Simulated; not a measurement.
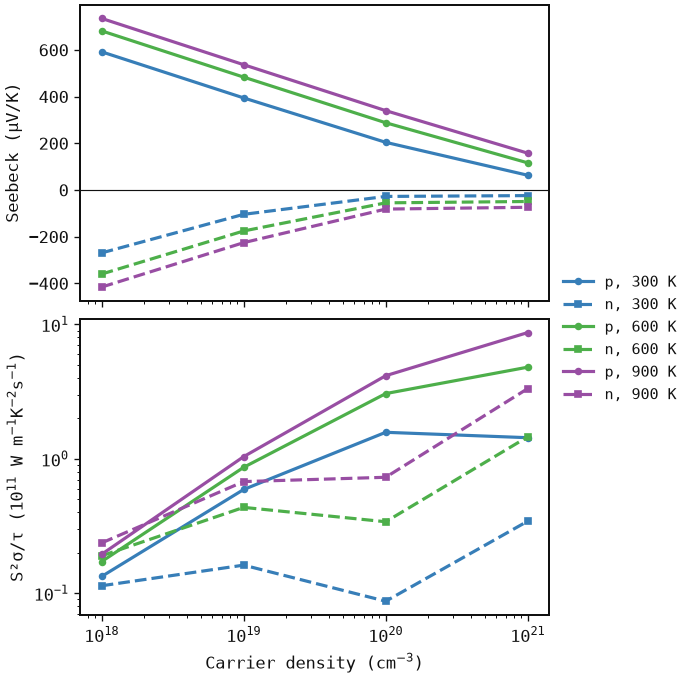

Seebeck coefficient and power factor over the relaxation time against doping (rigid bands, constant relaxation time). System: ZnS, space group F-43m (No. 216), 2 atoms in the cell. Computed with an electronic-structure code: DFT PBEsol, scalar-relativistic, plane waves, PAW, no spin polarisation, 10×10×10 k mesh, 420 eV cutoff, Gaussian smearing of 0.02 eV.

At 300 K and 10¹⁹ cm⁻³ the Seebeck coefficient is 394 μV/K for holes and −104 μV/K for electrons; the larger size for holes shows the larger density-of-states mass of the valence band. At 300 K it goes from 592 to 63 μV/K for holes and from −270 to −24 μV/K for electrons between 10¹⁸ cm⁻³ and 10²¹ cm⁻³, so its size falls as carriers are added. At 10¹⁹ cm⁻³ the hole value goes from 394 to 536 μV/K on heating to 900 K. The largest power factor over τ is for p type at 10²¹ cm⁻³ and 900 K, about 8.7 × 10¹¹ W m⁻¹ K⁻² s⁻¹.

The bands are interpolated from a finite k mesh, so the values are approximate.

The run behind this (2 atoms in its input, 2 SCF iterations) took 2.6 min of wall time on one thread of AMD EPYC 7R43 (Zen 3), with a peak memory of 0.83 GiB. The host was shared with other jobs. The program was a development build.
